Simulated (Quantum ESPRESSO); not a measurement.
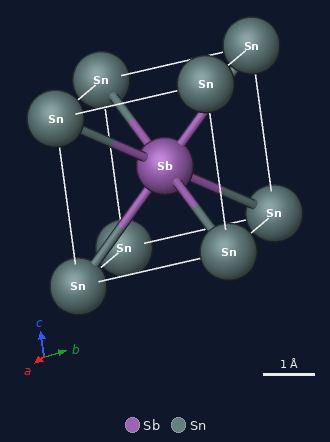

The structure (ball-and-stick view of the reduced cell, seen slightly off an axis). An atom can appear more than once, as a periodic image.

## Band-structure run, with input and output: SnSb (part 1 of 2)

The run: band-structure run of SnSb (R-3m, 2 atoms in the cell). Method and program: Kohn-Sham DFT of a periodic cell, PBE, PseudoDojo 0.4.1 SR PBE standard, no spin polarisation (Quantum ESPRESSO 7.5).

The structure derives from an entry of the Crystallography Open Database.

### Input file
```
&CONTROL
  calculation = 'scf'
  prefix = 'pwscf'
  outdir = './tmp'
  pseudo_dir = './pseudo'
  tprnfor = .true.
  tstress = .true.
  disk_io = 'low'
/
&SYSTEM
  ibrav = 0
  celldm(1) = 8
  nat = 2
  ntyp = 2
  ecutwfc = 80
  nbnd = 22
  occupations = 'smearing'
  smearing = 'fd'
  degauss = 0.00367493
/
&ELECTRONS
  conv_thr = 4d-10
  electron_maxstep = 120
  mixing_beta = 0.5
/
ATOMIC_SPECIES
Sb   121.7600 Sb.upf
Sn   118.7100 Sn.upf
CELL_PARAMETERS alat
  0.5086704976924   0.2936810487782   0.8441754768459
 -0.5086704976924   0.2936810487782   0.8441754768459
  0.0000000000000  -0.5873620975327   0.8441754768459
ATOMIC_POSITIONS crystal
Sb     0.5000000000    0.5000000000    0.5000000000
Sn     0.0000000000    0.0000000000    0.0000000000
K_POINTS automatic
8 8 8 0 0 0
```

### File bands.in
```
&CONTROL
  calculation = 'bands'
  prefix = 'pwscf'
  outdir = './tmp'
  pseudo_dir = './pseudo'
  disk_io = 'low'
  verbosity = 'high'
/
&SYSTEM
  ibrav = 0
  celldm(1) = 8
  nat = 2
  ntyp = 2
  ecutwfc = 80
  nbnd = 22
  occupations = 'smearing'
  smearing = 'fd'
  degauss = 0.00367493
/
&ELECTRONS
  conv_thr = 1d-08
  electron_maxstep = 120
  mixing_beta = 0.5
  diago_full_acc = .true.
  startingwfc = 'random'
/
ATOMIC_SPECIES
Sb   121.7600 Sb.upf
Sn   118.7100 Sn.upf
CELL_PARAMETERS alat
  0.5086704976924   0.2936810487782   0.8441754768459
 -0.5086704976924   0.2936810487782   0.8441754768459
  0.0000000000000  -0.5873620975327   0.8441754768459
ATOMIC_POSITIONS crystal
Sb     0.5000000000    0.5000000000    0.5000000000
Sn     0.0000000000    0.0000000000    0.0000000000
K_POINTS crystal
60
 0.0000000000  0.0000000000  0.0000000000 1
 0.0714285714  0.0000000000  0.0000000000 1
 0.1428571429  0.0000000000  0.0000000000 1
 0.2142857143  0.0000000000  0.0000000000 1
 0.2857142857  0.0000000000  0.0000000000 1
 0.3571428571  0.0000000000  0.0000000000 1
 0.4285714286  0.0000000000  0.0000000000 1
 0.5000000000  0.0000000000  0.0000000000 1
 0.5000000000  0.0412253496 -0.0412253496 1
 0.5000000000  0.0824506992 -0.0824506992 1
 0.5000000000  0.1236760487 -0.1236760487 1
 0.5000000000  0.1649013983 -0.1649013983 1
 0.5000000000  0.2061267479 -0.2061267479 1
 0.5000000000  0.2473520975 -0.2473520975 1
 0.7526479025  0.5000000000  0.2473520975 1
 0.7105399188  0.5000000000  0.2894600812 1
 0.6684319350  0.5000000000  0.3315680650 1
 0.6263239513  0.5000000000  0.3736760487 1
 0.5842159675  0.5000000000  0.4157840325 1
 0.5421079838  0.5000000000  0.4578920162 1
 0.5000000000  0.5000000000  0.5000000000 1
 0.4375000000  0.4375000000  0.4375000000 1
 0.3750000000  0.3750000000  0.3750000000 1
 0.3125000000  0.3125000000  0.3125000000 1
 0.2500000000  0.2500000000  0.2500000000 1
 0.1875000000  0.1875000000  0.1875000000 1
 0.1250000000  0.1250000000  0.1250000000 1
 0.0625000000  0.0625000000  0.0625000000 1
 0.0000000000  0.0000000000  0.0000000000 1
 0.0373676049  0.0000000000 -0.0373676049 1
 0.0747352097  0.0000000000 -0.0747352097 1
 0.1121028146  0.0000000000 -0.1121028146 1
 0.1494704195  0.0000000000 -0.1494704195 1
 0.1868380244  0.0000000000 -0.1868380244 1
 0.2242056292  0.0000000000 -0.2242056292 1
 0.2615732341  0.0000000000 -0.2615732341 1
 0.2989408390  0.0000000000 -0.2989408390 1
 0.3363084439  0.0000000000 -0.3363084439 1
 0.3736760487  0.0000000000 -0.3736760487 1
 0.6263239513  0.3736760487  0.0000000000 1
 0.5842159675  0.4157840325  0.0000000000 1
 0.5421079838  0.4578920162  0.0000000000 1
 0.5000000000  0.5000000000  0.0000000000 1
 0.5421079838  0.5421079838  0.0824506992 1
 0.5842159675  0.5842159675  0.1649013983 1
 0.6263239513  0.6263239513  0.2473520975 1
 0.6082776725  0.6082776725  0.2834446550 1
 0.5902313938  0.5902313938  0.3195372125 1
 0.5721851150  0.5721851150  0.3556297700 1
 0.5541388363  0.5541388363  0.3917223275 1
 0.5360925575  0.5360925575  0.4278148850 1
 0.5180462788  0.5180462788  0.4639074425 1
 0.5000000000  0.5000000000  0.5000000000 1
 0.5000000000  0.0000000000  0.0000000000 1
 0.5421079838  0.0622793415  0.0622793415 1
 0.5842159675  0.1245586829  0.1245586829 1
 0.6263239513  0.1868380244  0.1868380244 1
 0.6684319350  0.2491173658  0.2491173658 1
 0.7105399188  0.3113967073  0.3113967073 1
 0.7526479025  0.3736760487  0.3736760487 1
```

Run on 1 thread of AMD EPYC (Zen 3), 24 GiB of memory available, shared host.

Launched with:
```bash
OMP_NUM_THREADS=1 pw.x -in pw.in > pw.out
OMP_NUM_THREADS=1 pw.x -in bands.in > bands.out
```

### What the program printed
```
This program is part of the open-source Quantum ESPRESSO suite
     for quantum simulation of materials; please cite
         "P. Giannozzi et al., J. Phys.:Condens. Matter 21 395502 (2009);
         "P. Giannozzi et al., J. Phys.:Condens. Matter 29 465901 (2017);
         "P. Giannozzi et al., J. Chem. Phys. 152 154105 (2020);
          URL
     in publications or presentations arising from this work. More details at

     Message from routine setup:
     using ibrav=0 with symmetry is DISCOURAGED, use correct ibrav instead

     G-vector sticks info
     --------------------
     sticks:   dense  smooth     PW     G-vecs:    dense   smooth      PW
     Sum        1491    1491    435                37395    37395    6021

     Using Slab Decomposition

     bravais-lattice index     =            0
     lattice parameter (alat)  =       8.0000  a.u.
     unit-cell volume          =     387.4061 (a.u.)^3
     number of atoms/cell      =            2
     number of atomic types    =            2
     number of electrons       =        29.00
     number of Kohn-Sham states=           22
     kinetic-energy cutoff     =      80.0000  Ry
     charge density cutoff     =     320.0000  Ry
     scf convergence threshold =      4.0E-10
     mixing beta               =       0.5000
     number of iterations used =            8  plain     mixing
     Exchange-correlation= PBE
                           (   1   4   3   4   0   0   0)

     celldm(1)=   8.000000  celldm(2)=   0.000000  celldm(3)=   0.000000
     celldm(4)=   0.000000  celldm(5)=   0.000000  celldm(6)=   0.000000

     crystal axes: (cart. coord. in units of alat)
               a(1) = (   0.508670   0.293681   0.844175 )
               a(2) = (  -0.508670   0.293681   0.844175 )
               a(3) = (   0.000000  -0.587362   0.844175 )

     reciprocal axes: (cart. coord. in units 2 pi/alat)
               b(1) = (  0.982955  0.567509  0.394863 )
               b(2) = ( -0.982955  0.567509  0.394863 )
               b(3) = ( -0.000000 -1.135018  0.394863 )

     PseudoPot. # 1 for Sb read from file:
     Sb.upf
     Pseudo is Norm-conserving + core correction, Zval = 15.0
     Generated using ONCVPSP code by D. R. Hamann
     Using radial grid of 1434 points,  6 beta functions with:
                l(1) =   0
                l(2) =   0
                l(3) =   1
                l(4) =   1
                l(5) =   2
                l(6) =   2

     PseudoPot. # 2 for Sn read from file:
     Sn.upf
     Pseudo is Norm-conserving + core correction, Zval = 14.0
     Generated using ONCVPSP code by D. R. Hamann
     Using radial grid of 1628 points,  6 beta functions with:
                l(1) =   0
                l(2) =   0
                l(3) =   1
                l(4) =   1
                l(5) =   2
                l(6) =   2

     atomic species   valence    mass     pseudopotential
     Sb               15.00   121.76000     Sb( 1.00)
     Sn               14.00   118.71000     Sn( 1.00)

     12 Sym. Ops., with inversion, found

   Cartesian axes

     site n.     atom                  positions (alat units)
         1        Sb     tau(   1) = (   0.0000000   0.0000000   1.2662632  )
         2        Sn     tau(   2) = (   0.0000000   0.0000000   0.0000000  )

     number of k points=    65  Fermi-Dirac smearing, width (Ry)=  0.0037
                       cart. coord. in units 2pi/alat
        k(    1) = (   0.0000000   0.0000000   0.0000000), wk =   0.0039062
        k(    2) = (  -0.0000000  -0.1418773   0.0493578), wk =   0.0234375
        k(    3) = (  -0.0000000  -0.2837545   0.0987157), wk =   0.0234375
        k(    4) = (  -0.0000000  -0.4256318   0.1480735), wk =   0.0234375
        k(    5) = (   0.0000000   0.5675091  -0.1974313), wk =   0.0117188
        k(    6) = (  -0.1228693  -0.0709386   0.0987157), wk =   0.0234375
        k(    7) = (  -0.1228693  -0.2128159   0.1480735), wk =   0.0468750
        k(    8) = (  -0.1228693  -0.3546932   0.1974313), wk =   0.0468750
        k(    9) = (  -0.1228693   0.6384477  -0.1480735), wk =   0.0468750
        k(   10) = (  -0.1228693   0.4965705  -0.0987157), wk =   0.0468750
        k(   11) = (  -0.1228693   0.3546932  -0.0493578), wk =   0.0468750
        k(   12) = (  -0.1228693   0.2128159  -0.0000000), wk =   0.0234375
        k(   13) = (  -0.2457386  -0.1418773   0.1974313), wk =   0.0234375
        k(   14) = (  -0.2457386  -0.2837545   0.2467891), wk =   0.0468750
        k(   15) = (  -0.2457386   0.7093864  -0.0987157), wk =   0.0468750
        k(   16) = (  -0.2457386   0.5675091  -0.0493578), wk =   0.0468750
        k(   17) = (  -0.2457386   0.4256318  -0.0000000), wk =   0.0234375
        k(   18) = (  -0.3686080  -0.2128159   0.2961470), wk =   0.0234375
        k(   19) = (  -0.3686080   0.7803250  -0.0493578), wk =   0.0468750
        k(   20) = (  -0.3686080   0.6384477  -0.0000000), wk =   0.0234375
        k(   21) = (   0.4914773   0.2837545  -0.3948626), wk =   0.0117188
        k(   22) = (  -0.0000000   0.0000000   0.1480735), wk =   0.0078125
        k(   23) = (  -0.0000000  -0.1418773   0.1974313), wk =   0.0234375
        k(   24) = (  -0.0000000  -0.2837545   0.2467891), wk =   0.0234375
        k(   25) = (   0.0000000   0.7093864  -0.0987157), wk =   0.0234375
        k(   26) = (   0.0000000   0.5675091  -0.0493578), wk =   0.0234375
        k(   27) = (   0.0000000   0.4256318  -0.0000000), wk =   0.0234375
        k(   28) = (   0.0000000   0.2837545   0.0493578), wk =   0.0234375
        k(   29) = (  -0.1228693  -0.0709386   0.2467891), wk =   0.0234375
        k(   30) = (  -0.1228693  -0.2128159   0.2961470), wk =   0.0468750
        k(   31) = (  -0.1228693   0.7803250  -0.0493578), wk =   0.0468750
        k(   32) = (  -0.1228693   0.6384477  -0.0000000), wk =   0.0468750
        k(   33) = (  -0.1228693   0.4965705   0.0493578), wk =   0.0468750
        k(   34) = (  -0.1228693   0.3546932   0.0987157), wk =   0.0468750
        k(   35) = (  -0.2457386  -0.1418773   0.3455048), wk =   0.0234375
        k(   36) = (  -0.2457386   0.8512636  -0.0000000), wk =   0.0468750
        k(   37) = (  -0.2457386   0.7093864   0.0493578), wk =   0.0468750
        k(   38) = (  -0.2457386   0.5675091   0.0987157), wk =   0.0468750
        k(   39) = (  -0.2457386   0.4256318   0.1480735), wk =   0.0468750
        k(   40) = (   0.6143466   0.3546932  -0.3455048), wk =   0.0234375
        k(   41) = (   0.6143466   0.2128159  -0.2961470), wk =   0.0468750
        k(   42) = (   0.6143466   0.0709386  -0.2467891), wk =   0.0468750
        k(   43) = (   0.6143466  -0.0709386  -0.1974313), wk =   0.0234375
        k(   44) = (   0.4914773   0.2837545  -0.2467891), wk =   0.0234375
        k(   45) = (   0.4914773   0.1418773  -0.1974313), wk =   0.0468750
        k(   46) = (   0.3686080   0.2128159  -0.1480735), wk =   0.0234375
        k(   47) = (  -0.0000000   0.0000000   0.2961470), wk =   0.0078125
        k(   48) = (  -0.0000000  -0.1418773   0.3455048), wk =   0.0234375
        k(   49) = (   0.0000000   0.8512636  -0.0000000), wk =   0.0234375
        k(   50) = (   0.0000000   0.7093864   0.0493578), wk =   0.0234375
        k(   51) = (   0.0000000   0.5675091   0.0987157), wk =   0.0234375
        k(   52) = (  -0.1228693  -0.0709386   0.3948626), wk =   0.0234375
        k(   53) = (  -0.1228693   0.9222023   0.0493578), wk =   0.0468750
        k(   54) = (  -0.1228693   0.7803250   0.0987157), wk =   0.0468750
        k(   55) = (  -0.1228693   0.6384477   0.1480735), wk =   0.0468750
        k(   56) = (   0.7372159   0.4256318  -0.2961470), wk =   0.0234375
        k(   57) = (   0.7372159   0.2837545  -0.2467891), wk =   0.0468750
        k(   58) = (   0.7372159   0.1418773  -0.1974313), wk =   0.0234375
        k(   59) = (   0.6143466   0.3546932  -0.1974313), wk =   0.0234375
        k(   60) = (  -0.0000000  -0.0000000   0.4442204), wk =   0.0078125
        k(   61) = (  -0.0000000   0.9931409   0.0987157), wk =   0.0234375
        k(   62) = (  -0.0000000   0.8512636   0.1480735), wk =   0.0234375
        k(   63) = (   0.8600853   0.4965705  -0.2467891), wk =   0.0234375
        k(   64) = (   0.8600853   0.3546932  -0.1974313), wk =   0.0234375
        k(   65) = (   0.0000000   0.0000000  -0.5922939), wk =   0.0039062

     Dense  grid:    37395 G-vectors     FFT dimensions: (  48,  48,  48)

     Initial potential from superposition of free atoms

     starting charge      28.9979, renormalised to      29.0000
     Starting wfcs are   18 randomized atomic wfcs +    4 random wfcs

     Self-consistent Calculation

     iteration #  1     ecut=    80.00 Ry     beta= 0.50
     Davidson diagonalization with overlap
     ethr =  1.00E-02,  avg # of iterations =  4.4

     Threshold (ethr) on eigenvalues was too large:
     Diagonalizing with lowered threshold

     Davidson diagonalization with overlap
     ethr =  2.85E-05,  avg # of iterations =  7.3

     total energy              =    -339.52231819 Ry
     estimated scf accuracy    <       0.00843621 Ry

     iteration #  2     ecut=    80.00 Ry     beta= 0.50
     Davidson diagonalization with overlap
     ethr =  2.91E-05,  avg # of iterations =  1.9

     total energy              =    -339.52346359 Ry
     estimated scf accuracy    <       0.00125871 Ry

     iteration #  3     ecut=    80.00 Ry     beta= 0.50
     Davidson diagonalization with overlap
     ethr =  4.34E-06,  avg # of iterations =  2.0

     total energy              =    -339.52359016 Ry
     estimated scf accuracy    <       0.00023290 Ry

     iteration #  4     ecut=    80.00 Ry     beta= 0.50
     Davidson diagonalization with overlap
     ethr =  8.03E-07,  avg # of iterations =  4.6

     total energy              =    -339.52361014 Ry
     estimated scf accuracy    <       0.00000728 Ry

     iteration #  5     ecut=    80.00 Ry     beta= 0.50
     Davidson diagonalization with overlap
     ethr =  2.51E-08,  avg # of iterations =  4.8

     total energy              =    -339.52361368 Ry
     estimated scf accuracy    <       0.00000008 Ry

     iteration #  6     ecut=    80.00 Ry     beta= 0.50
     Davidson diagonalization with overlap
     ethr =  2.73E-10,  avg # of iterations =  3.1

     total energy              =    -339.52361371 Ry
     estimated scf accuracy    <          7.0E-09 Ry

     iteration #  7     ecut=    80.00 Ry     beta= 0.50
     Davidson diagonalization with overlap
     ethr =  2.43E-11,  avg # of iterations =  1.7

     total energy              =    -339.52361371 Ry
     estimated scf accuracy    <          1.4E-09 Ry

     iteration #  8     ecut=    80.00 Ry     beta= 0.50
     Davidson diagonalization with overlap
     ethr =  4.73E-12,  avg # of iterations =  2.0

     End of self-consistent calculation

          k = 0.0000 0.0000 0.0000 (  4681 PWs)   bands (ev):

   -18.3724 -18.3724 -18.3634 -18.3620 -18.3620 -10.9435 -10.9435 -10.9357
   -10.9352 -10.9352  -1.2513   8.1040   9.5821   9.7780   9.7780  15.0916
    15.0916  15.1553  15.7931  16.0081  16.0081  17.6932

          k =-0.0000-0.1419 0.0494 (  4687 PWs)   bands (ev):

   -18.3721 -18.3720 -18.3629 -18.3617 -18.3614 -10.9454 -10.9452 -10.9352
   -10.9345 -10.9342  -1.0741   6.9211   9.6315   9.7947  10.5396  14.2764
    14.2952  14.4775  15.8310  16.1737  16.3743  19.0330

          k =-0.0000-0.2838 0.0987 (  4708 PWs)   bands (ev):

   -18.3713 -18.3713 -18.3617 -18.3611 -18.3600 -10.9504 -10.9497 -10.9349
   -10.9314 -10.9310  -0.5506   5.1217   9.7517   9.8869  11.2007  12.9750
    12.9922  13.4376  16.4541  17.1870  17.3995  21.8656

          k =-0.0000-0.4256 0.1481 (  4685 PWs)   bands (ev):

   -18.3707 -18.3706 -18.3608 -18.3601 -18.3585 -10.9555 -10.9545 -10.9347
   -10.9282 -10.9276   0.2720   3.4377  10.0140  10.1133  11.5037  11.8795
    11.9304  12.5626  18.0395  18.7655  18.9813  22.0390

          k = 0.0000 0.5675-0.1974 (  4654 PWs)   bands (ev):

   -18.3705 -18.3704 -18.3605 -18.3595 -18.3578 -10.9576 -10.9565 -10.9346
   -10.9268 -10.9262   0.9606   2.4493  10.2513  10.3208  11.3387  11.4296
    11.7468  12.0875  19.9239  20.3831  20.8333  20.8796

          k =-0.1229-0.0709 0.0987 (  4688 PWs)   bands (ev):

   -18.3720 -18.3719 -18.3631 -18.3616 -18.3611 -10.9487 -10.9426 -10.9362
   -10.9336 -10.9334  -1.0169   6.8917   9.2097   9.3408  11.4155  12.7739
    14.9884  15.2790  15.3194  16.8159  16.9568  18.6949

          k =-0.1229-0.2128 0.1481 (  4696 PWs)   bands (ev):

   -18.3715 -18.3714 -18.3627 -18.3607 -18.3600 -10.9539 -10.9442 -10.9362
   -10.9314 -10.9306  -0.6113   5.6520   8.9481   9.2968  11.0567  12.7146
    14.6861  14.7636  15.0924  17.7415  17.9674  20.0512

          k =-0.1229-0.3547 0.1974 (  4682 PWs)   bands (ev):

   -18.3710 -18.3708 -18.3616 -18.3597 -18.3588 -10.9580 -10.9492 -10.9350
   -10.9292 -10.9272   0.1124   4.0510   8.9797   9.3642  10.0900  13.2137
    13.5919  14.0784  16.0178  19.0792  19.5286  21.9964

          k =-0.1229 0.6384-0.1481 (  4673 PWs)   bands (ev):

   -18.3708 -18.3703 -18.3605 -18.3593 -18.3581 -10.9588 -10.9542 -10.9337
   -10.9277 -10.9259   0.9592   2.7457   8.8407   9.3358  10.1879  12.6024
    13.0840  13.9885  17.8077  20.0436  20.6268  21.0054

          k =-0.1229 0.4966-0.0987 (  4677 PWs)   bands (ev):

   -18.3710 -18.3702 -18.3603 -18.3598 -18.3582 -10.9565 -10.9554 -10.9336
   -10.9275 -10.9271   0.7131   3.0682   8.4020   9.9796  10.8145  11.8776
    12.6225  14.5537  17.8716  18.6072  20.1421  21.8411

          k =-0.1229 0.3547-0.0494 (  4690 PWs)   bands (ev):

   -18.3714 -18.3706 -18.3610 -18.3609 -18.3591 -10.9546 -10.9501 -10.9344
   -10.9305 -10.9286  -0.1520   4.5051   8.3535  10.5171  11.7305  11.7470
    12.2059  15.2066  16.3518  17.1111  19.7976  20.7334
```

Time and hardware: the PBE band structure behind this (2 atoms in its input) took 2.8 min of wall time on one thread of AMD EPYC 7B13 (Zen 3). The machine was shared with other jobs.
